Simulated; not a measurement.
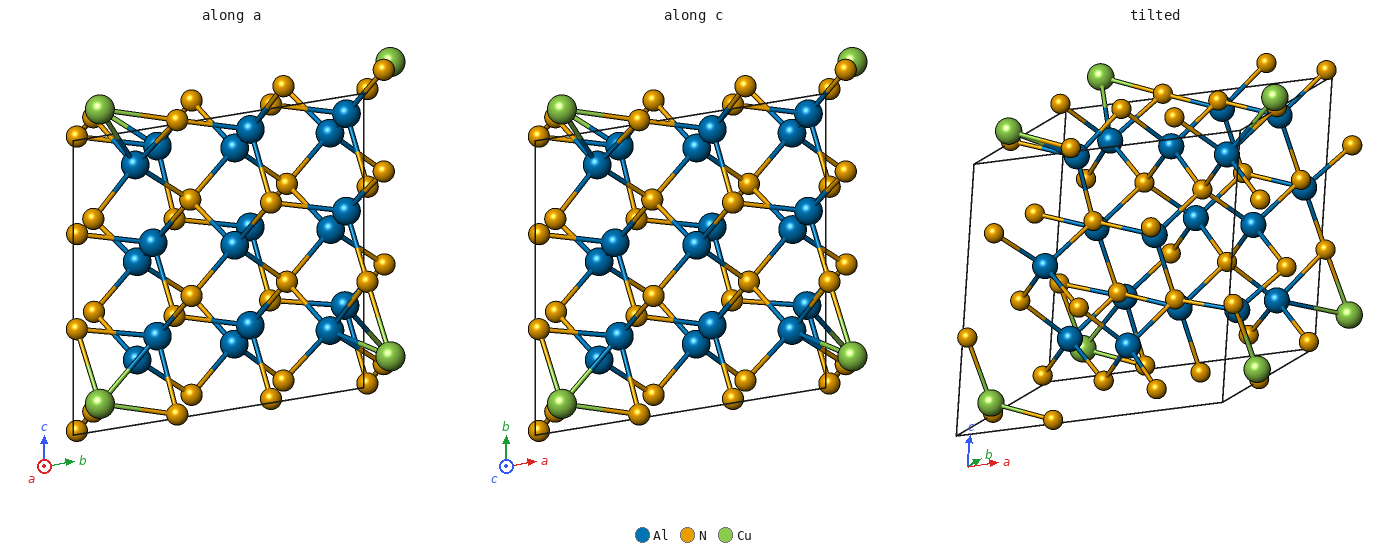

Crystal structure, ball-and-stick style, seen along the a axis, along the c axis and slightly off an axis. The box is the simulation cell; atoms on or close to its faces, edges and corners are drawn wherever they repeat. A few atoms beyond the faces are included.

Notes on the structure:

Chemical formula Al18CuN18. Space group R3m (No. 160), lattice rhombohedral (trigonal R). It has 37 atoms to the cell (18 Al, 1 Cu, 18 N). The numbers of neighbours within bonding distance are Al 4 to 5 (mean 4.3), Cu 9 and N 4 to 5 (mean 4.2).

Provenance: a structure listed in the Materials Project, repeated into a supercell with a point defect put in. The atoms were relaxed in a fixed cell with DFT PBE, scalar-relativistic, plane waves, PAW.

The PBE relaxation behind this (37 atoms in its input) took 55 s of wall time on 4 threads of Intel Xeon Platinum 8488C (Sapphire Rapids), with a peak memory of 1.3 GiB. The host was shared with other jobs. The program was a development build.
